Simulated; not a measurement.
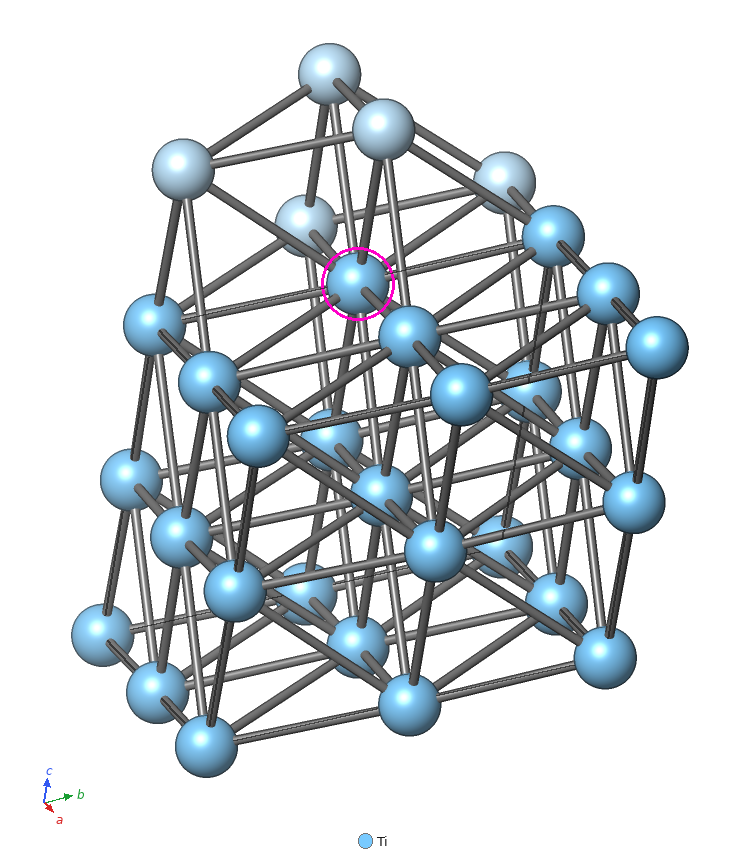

Shown here is a ball-and-stick view of the crystal, taken slightly off an axis. Lines trace the edges of the unit cell. The neighbours of the ringed atom that lie outside the box are added in fainter colours.

Unit-cell dimensions: a = 5.742 Å, b = 5.742 Å, c = 5.742 Å, α = 60.00°, β = 60.00°, γ = 60.00°.

**What is the number of atoms per cell?**

8 (titanium), counting shared atoms by their share.

**Give the element and the coordination of the marked atom.**

It is a titanium atom, bonded to twelve Ti in a cuboctahedral arrangement at about 2.8 to 2.9 Å.

**Describe the bonded network.**

The bonds build a three-dimensional framework.

**Which higher symmetry does the arrangement come close to?**

It is a distorted form of a face-centred cubic structure, space group Fm-3m (No. 225) within 0.25 Å: face-centred cubic (Cu type).

The cell started as a structure as deposited in the Crystallography Open Database. The cell was then strained or its atoms displaced on purpose. It was the input of a calculation with the program.

Run time: the PBEsol single point behind this (8 atoms in its input) took 3 min (wall time) on 2 threads of Arm Neoverse V1, with a peak memory of 2.5 GiB. Command: `dft run input.yaml --threads 2 --pin off --max-ram 5120MiB --backend cpu --events-out ev --progress --plain --runs-dir out`. The host was shared, so the time is rough. The program was a development build.
